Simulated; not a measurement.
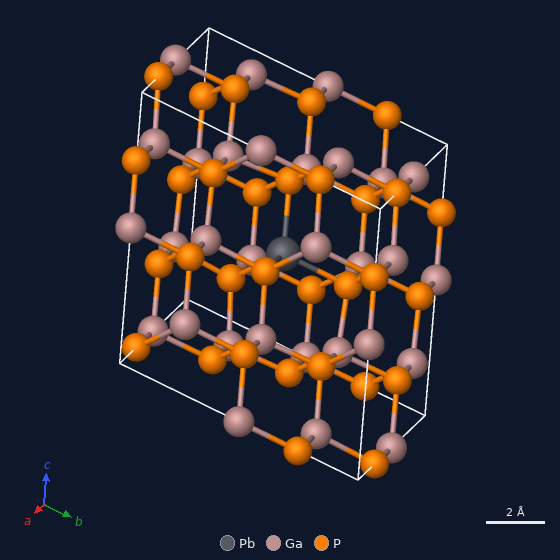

View slightly off an axis, drawn as a ball-and-stick model. The supercell is outlined; an atom on or near a face, edge or corner is repeated at each equivalent position. The host is GaP, in a cell of 32 sites, and the cell carries a charge of +1.

> What imperfection does the supercell contain?

Lead on a gallium site (a substitutional impurity). It is bonded to four P in a tetrahedral arrangement at about 2.6 Å.

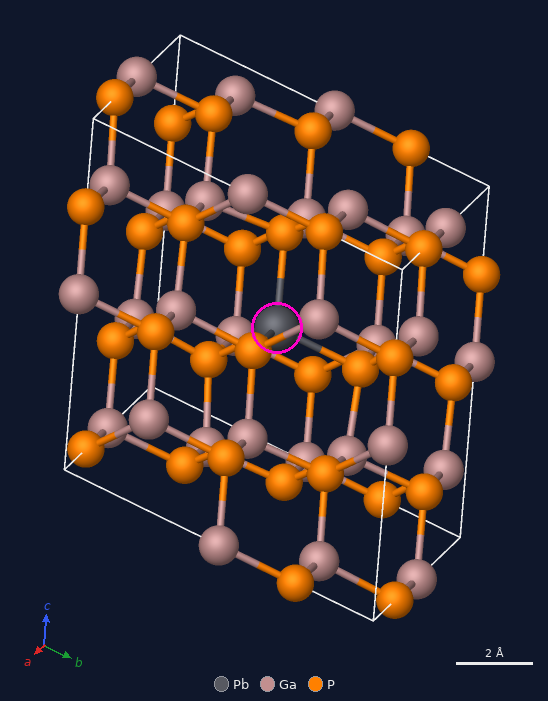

The same cell with a ring at the defect's site.

The atoms were relaxed in the host's cell with DFT PBEsol, scalar-relativistic, plane waves, PAW.

Run time: the PBEsol relaxation behind this (32 atoms in its input) took 20 s (wall time) on 8 threads of AMD EPYC 7B13 (Zen 3), with a peak memory of 1.6 GiB. The machine was shared, and the program was a development build.
